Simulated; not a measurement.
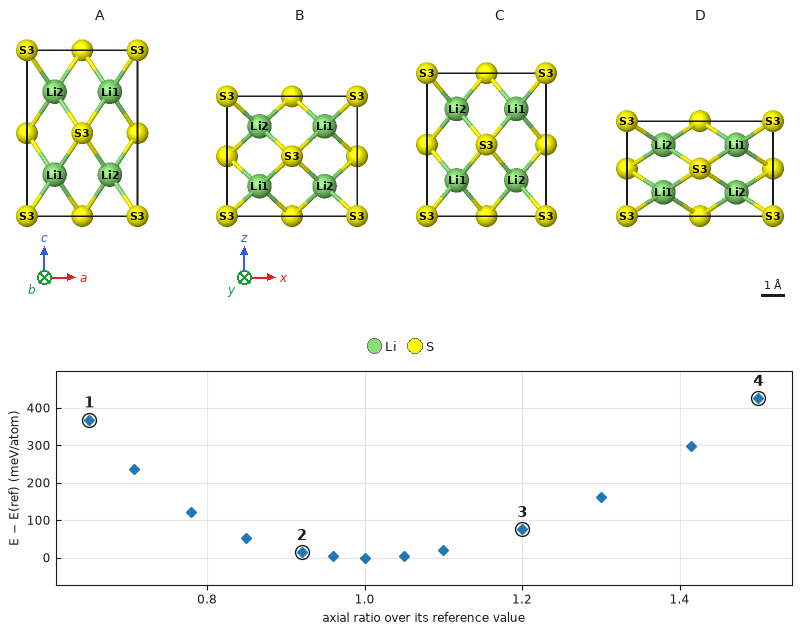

A scan of crystalline Li$_{2}$S (Fm-3m): the ratio of the cell's length along z to its lengths across, counted as 1 for the reference, is changed at fixed volume (a tetragonal or Bain path), with the atoms kept at their fractional coordinates. x, y and z are the Cartesian axes of the input. The frames are shuffled; the numbered points of the plot belong to them. A ball-and-stick model of the conventional cell (4 times the calculation's cell), seen along the b axis. Lengths and directions refer to the drawn axes.

Level of theory: DFT PBEsol, scalar-relativistic, plane waves, PAW. Set-up: plane-wave cutoff 420 eV; k-point mesh 8 × 8 × 8; occupations gaussian; smearing width 0.05 eV; no spin polarisation. Energies (free energies at the smearing named) are counted from the cell as listed in its source, which wasn't relaxed.

Q: Which frame belongs to which numbered point?

A: Point 1 is frame D (the relative ratio 0.65, 368 meV/atom); 2 is frame B (the relative ratio 0.92, 14 meV/atom); 3 is frame C (the relative ratio 1.20, 75 meV/atom); 4 is frame A (the relative ratio 1.50, 426 meV/atom). Of the computed points the lowest is at the relative ratio 1.00, 0 meV/atom. The end points stand at 368 meV/atom (0.65) and 426 meV/atom (1.50). The unrelaxed reference is under a pressure of −1.1 GPa. The distortion takes the space group from Fm-3m to I4/mmm. At the relative ratio 1.50 the cell of the drawing goes a 5.708 → 4.986 Å, b 5.708 → 4.986 Å, c 5.708 → 7.480 Å.

Timing: 13 of the runs behind this (PBEsol single point; inputs of 3 atoms) needed 0.59 to 1 s of wall time each (median 0.93 s), on one thread (processor not recorded). The program was a development build.
